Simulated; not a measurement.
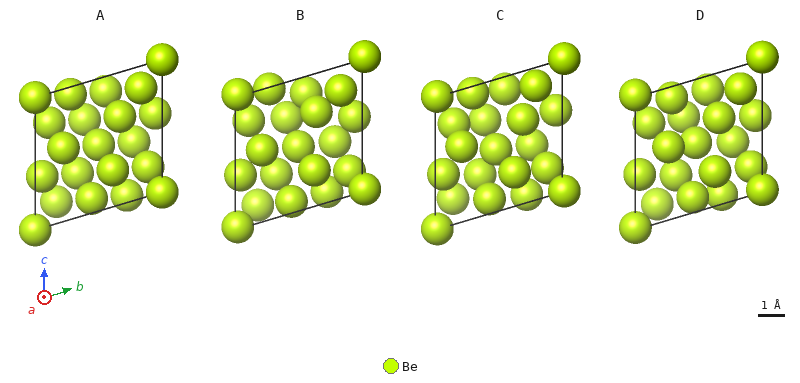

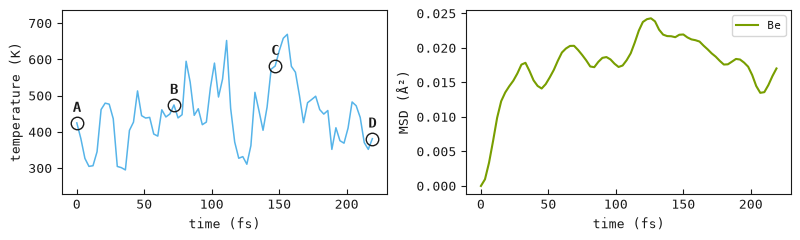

A Born-Oppenheimer molecular dynamics run of an 18-atom cell of Be (set up in Im-3m), 219 fs long. Frames (A at 0 fs, B at 72 fs, C at 147 fs, D at 219 fs) and the history of the run. Style: spheres-only. Shown: the simulation cell, along the a axis.

These are results of DFT PBEsol, scalar-relativistic, plane waves, PAW, not measurements. Set-up: plane-wave cutoff 420 eV; k-point mesh 3 × 3 × 3; Fermi-Dirac smearing 0.05 eV; volume 1.01 times that of the reference crystal; Langevin thermostat (NVT); set temperature 450 K; time step 3 fs; friction 0.05 per fs.

The input:
```yaml
crystal:
  lattice:
    - [0.0, -2.5145683488, -5.0291366977]
    - [5.0291366977, 0.0, -2.5145683488]
    - [2.5145683488, -5.0291366977, 0.0]
  atoms:
    - { symbol: Be, position: [0.8333333333, 0.8333333333, 0.8333333333] }
    - { symbol: Be, position: [0.8888888889, 0.2222222222, 0.5555555556] }
    - { symbol: Be, position: [0.9444444444, 0.6111111111, 0.2777777778] }
    - { symbol: Be, position: [0.6111111111, 0.2777777778, 0.9444444444] }
    - { symbol: Be, position: [0.6666666667, 0.6666666667, 0.6666666667] }
    - { symbol: Be, position: [0.7222222222, 0.0555555556, 0.3888888889] }
    - { symbol: Be, position: [0.7777777778, 0.4444444444, 0.1111111111] }
    - { symbol: Be, position: [0.4444444444, 0.1111111111, 0.7777777778] }
    - { symbol: Be, position: [0.5, 0.5, 0.5] }
    - { symbol: Be, position: [0.5555555556, 0.8888888889, 0.2222222222] }
    - { symbol: Be, position: [0.2222222222, 0.5555555556, 0.8888888889] }
    - { symbol: Be, position: [0.2777777778, 0.9444444444, 0.6111111111] }
    - { symbol: Be, position: [0.3333333333, 0.3333333333, 0.3333333333] }
    - { symbol: Be, position: [0.3888888889, 0.7222222222, 0.0555555556] }
    - { symbol: Be, position: [0.0555555556, 0.3888888889, 0.7222222222] }
    - { symbol: Be, position: [0.1111111111, 0.7777777778, 0.4444444444] }
    - { symbol: Be, position: [0.1666666667, 0.1666666667, 0.1666666667] }
    - { symbol: Be, position: [0.0, 0.0, 0.0] }
basis:
  ecutwfc: 420
kpoints:
  mp_grid: { grid: [3, 3, 3], shift: [0.0, 0.0, 0.0] }
hamiltonian:
  xc: pbesol
scf:
  occupations: { method: fermi_dirac, width: 0.05 }
  lower_state_search: "off"
  convergence: { dr2_threshold: 1.0e-07 }
output:
  forces: true
  stress: true
md:
  timestep: 3.0
  n_steps: 73
  ensemble: nvt_langevin
  temperature: 450.0
  initial_velocities: maxwell_boltzmann
  seed: 43075
  friction: 0.05
```

Command:
```bash
dft run input.yaml --threads 4 --pin off --max-ram 5120MiB --backend cpu --events-out ev --progress --plain --runs-dir out
```

What do the frames and curves show?

Answer. Over the second half the temperature averages 462 K (spread ±96 K). The potential energy is still drifting at the end, so the run hasn't reached equilibrium. The potential energy in the second half lies on average 62.3 meV per atom above the first frame. The mean pressure there is 0.0 GPa. Root-mean-square distances from the starting positions over the second half, with the common drift of all atoms taken out: Be 0.14 Å. That is small against the typical shortest distance between atoms in the first frame, about 2.2 Å: the atoms vibrate about their sites and the arrangement holds. The time step of 3 fs is long for the fastest vibrations here (lightest element beryllium).

Limits of the set-up: the k-point mesh is coarse for a cell with partly filled bands.

The run took roughly 6 core-minutes on a shared host.
